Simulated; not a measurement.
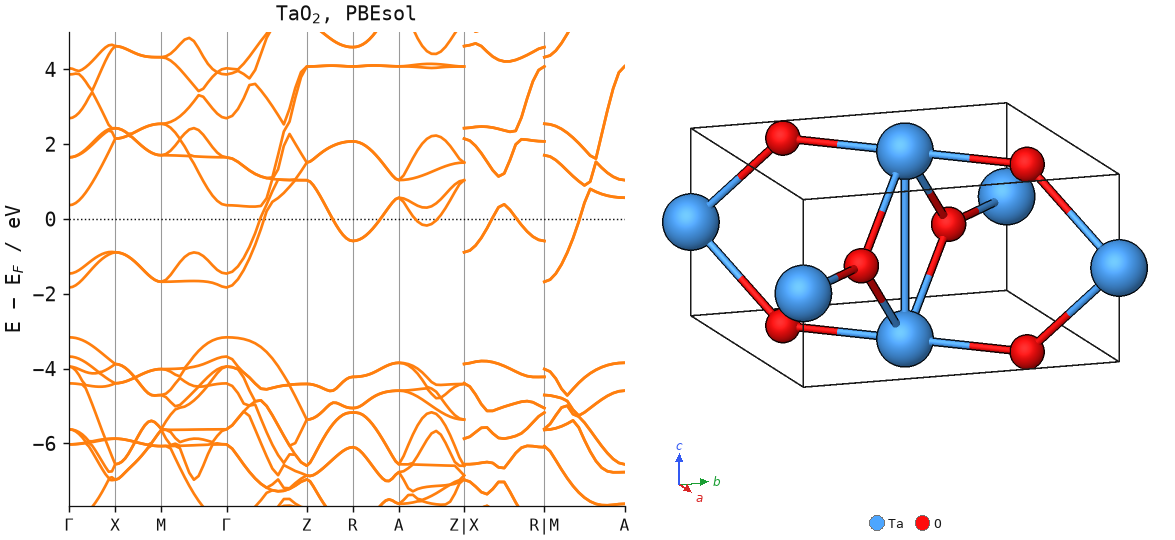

Band structure, beside the structure. Energies are counted from the Fermi level.

System: TaO2, space group P4_2/mnm, 6 atoms in the cell; a = 5.007 Å, c = 2.876 Å (tetragonal axes).

Computed with an electronic-structure code: PBEsol, built-in PAW, no spin polarisation, no spin-orbit coupling, 6×6×9 k mesh, 420 eV cutoff, Fermi-Dirac smearing of 0.05 eV.

### Is there a gap at the Fermi level?

A metal: 2 bands cross the Fermi level along this path.

### Which levels at R lie nearest to the Fermi level?

At R the nearest levels lie 0.59 eV below and 2.07 eV above the Fermi level.

Spin-orbit coupling is left out, which matters for Ta. The PAW data sets were made with another functional. The cell is at −8 GPa in this functional. The cell comes from a database of computed structures, and whether it is the stable form of this composition wasn't checked.

The PBEsol band structure behind this (6 atoms in its input) took 11 s on 2 threads of Arm Neoverse V1, with a peak memory of 0.42 GiB. The host was shared, and the program was a development build.
